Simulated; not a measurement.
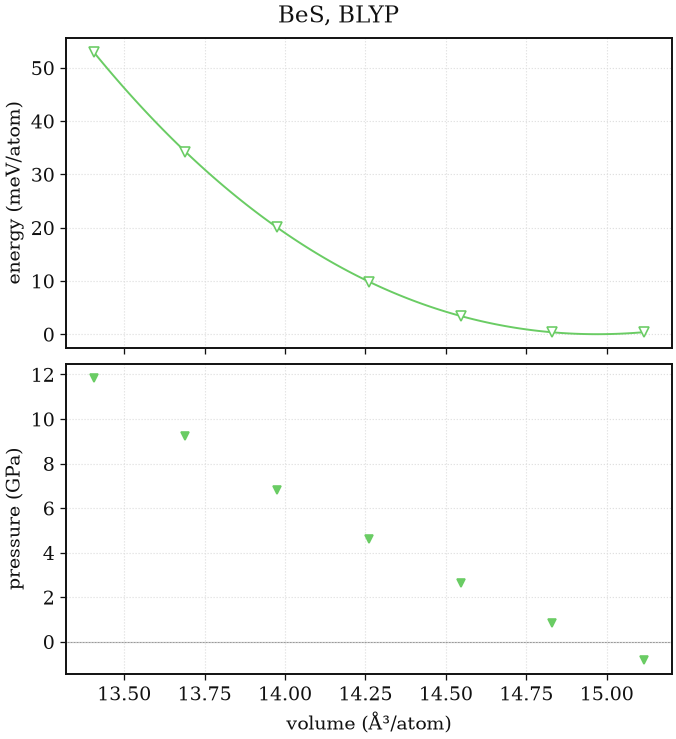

Method: plane-wave DFT, no spin polarisation; energies at scaled volumes of the given cell, shape and fractions fixed, counted from the fit's minimum, third-order Birch-Murnaghan fit. Level: BLYP.

k mesh 9×9×9; occupations cold smearing; smearing width 0.15 eV; potentials built-in PAW; wave cutoff 420 eV; density cutoff 1680 eV.

Cell as given: a = 3.429 Å, b = 3.429 Å, c = 3.429 Å, α = 60.00°, β = 60.00°, γ = 60.00°; 2 atoms.

**Figure.** Energy and pressure against volume for BeS, space group F-43m (No. 216).

A third-order Birch–Murnaghan fit gives V0 = 14.97 Å³/atom, B0 = 87 GPa and B′ = 3.8. The energy is 52.99 meV/atom at volume 13.40 Å³/atom and 0.38 meV/atom at 15.12 Å³/atom; the lowest computed point is at volume 14.83 Å³/atom (0.36 meV/atom), and no other minimum shows. The pressure falls from 11.85 GPa at volume 13.40 Å³/atom to −0.83 GPa at 15.12 Å³/atom, and changes sign near 14.97 Å³/atom.

Caveats: the functional was run on potentials made for another functional.

Cost: the BLYP equation of state behind this (2 atoms in its input) took 4.9 s of wall time on 2 threads of Arm Neoverse V1. The host was shared with other jobs. The program was a development build.
